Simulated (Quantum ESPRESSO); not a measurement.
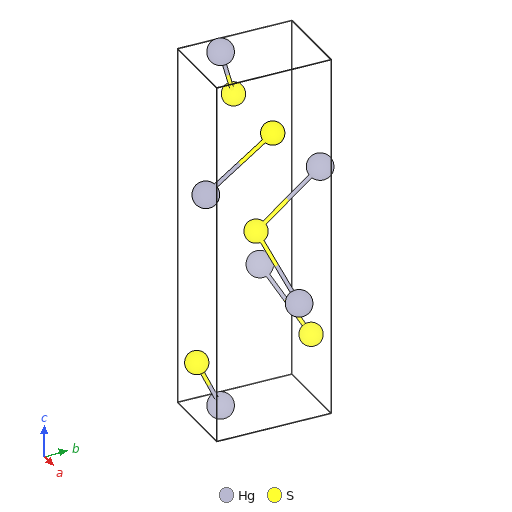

System: HgS, space group P3_221 (No. 154). The picture shows the conventional cell.

Input file:
```
&CONTROL
  calculation = 'scf'
  prefix = 'pwscf'
  outdir = './tmp'
  pseudo_dir = './pseudo'
  tstress = .true.
  disk_io = 'nowf'
/
&SYSTEM
  ibrav = 0
  nat = 6
  ntyp = 2
  ecutwfc = 45
  ecutrho = 360
  nbnd = 37
  occupations = 'smearing'
  smearing = 'fd'
  degauss = 0.00367493
/
&ELECTRONS
  conv_thr = 1.2d-09
  electron_maxstep = 120
  mixing_beta = 0.5
/
ATOMIC_SPECIES
Hg   200.5920 hg_pbesol_v1.uspp.F.UPF
S     32.0600 s_pbesol_v1.4.uspp.F.UPF
CELL_PARAMETERS angstrom
   4.1450000000    0.0000000000    0.0000000000
  -2.0725000000    3.5896752987    0.0000000000
   0.0000000000    0.0000000000    9.4960000000
ATOMIC_POSITIONS crystal
Hg     0.2802000000    0.2802000000    0.0000000000
Hg     0.0000000000    0.7198000000    0.3333333333
Hg     0.7198000000    0.0000000000    0.6666666667
S      0.5111000000    0.5111000000    0.5000000000
S      0.0000000000    0.4889000000    0.8333333333
S      0.4889000000    0.0000000000    0.1666666667
K_POINTS automatic
8 8 3 0 0 0
```

Launched with:
```bash
OMP_NUM_THREADS=1 mpirun -n 2 pw.x -nk 2 -in pw.in > pw.out
```

Calculation (Quantum ESPRESSO 7.5): plane-wave DFT, no spin polarisation; energies at scaled volumes of the given cell, shape and fractions fixed, counted from the fit's minimum, third-order Birch-Murnaghan fit. Level: PBEsol.

k mesh 8×8×3; occupations Fermi–Dirac; smearing width 0.05 eV; potentials GBRV 1.5 PBEsol; wave cutoff 612.3 eV; density cutoff 4898 eV.

Predict the energy against volume. The volume takes the values 22.14, 22.61, 23.08, 23.55, 24.02, 24.49, 24.96 Å³/atom.

A third-order Birch–Murnaghan fit gives V0 = 23.77 Å³/atom, B0 = 65.9 GPa and B′ = 5.0. The energy is 26.53 meV/atom at volume 22.14 Å³/atom and 11.21 meV/atom at 24.96 Å³/atom; the lowest computed point is at volume 23.55 Å³/atom (0.42 meV/atom).

```csv
volume (Å³/atom),energy (meV/atom)
22.14,26.53
22.61,12.86
23.08,4.35
23.55,0.42
24.02,0.54
24.49,4.28
24.96,11.21
```

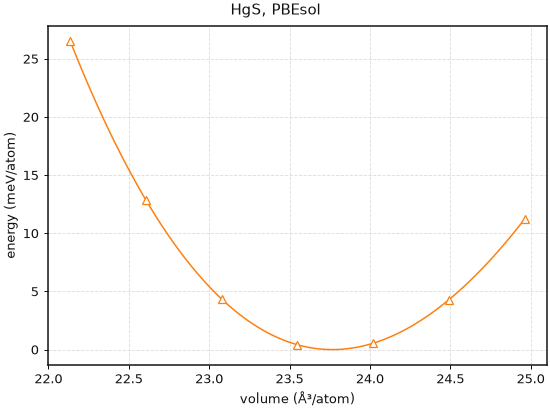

Note: spin-orbit coupling left out, heavy elements; the atomic fractions, and in a volume scan the shape, are frozen while scaling, which makes layered, chain and framework solids too stiff.

Cost: the PBEsol equation of state behind this (6 atoms in its input) took 6.7 min of wall time on 2 MPI ranks of Intel Xeon Platinum 8488C (Sapphire Rapids). The host was shared with other jobs, which can slow a run.
